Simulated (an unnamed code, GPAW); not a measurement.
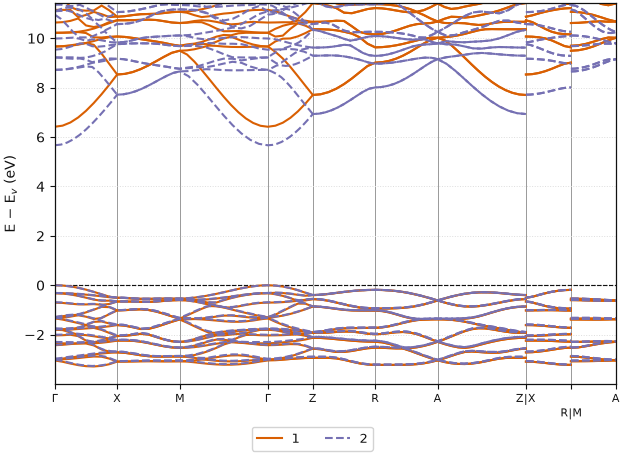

Band structures of SiO₂, space group P4_32_12 (No. 96), 12 atoms in the cell (a = 4.976 Å, c = 6.901 Å (tetragonal axes)), by two methods on the same cell. Each is counted from its own valence-band top.

**Which curve is which? The methods: PBEsol (unnamed code), r2SCAN (GPAW).**

1 is r2SCAN (GPAW); 2 is PBEsol (unnamed code). r2SCAN (GPAW) gives a gap of 6.42 eV along the path and PBEsol (unnamed code) gives a gap of 5.67 eV along the path.

Settings. r2SCAN (GPAW): GPAW PAW data sets (gpaw-data 1.2.1), no spin polarisation, no spin-orbit coupling, 4×4×3 k mesh, 800 eV cutoff, Fermi-Dirac smearing of 0.05 eV (GPAW 26.7.0). PBEsol (unnamed code): unnamed-code PAW, no spin polarisation, no spin-orbit coupling, 6×6×4 k mesh, 420 eV cutoff, Fermi-Dirac smearing of 0.05 eV (unnamed code).

Bands are joined in order of energy. The two runs differ in program as well. The PAW data sets were made with another functional. LDA, GGA and most meta-GGA functionals understate gaps. The usual form of SiO2 is α-quartz.

Wall times with 12 atoms in the input: PBEsol band structure in the unnamed code, 83 s on 4 threads of Intel Xeon at 2.5 GHz (Skylake/Cascade Lake). The hosts were shared with other jobs. The unnamed code was a development build.
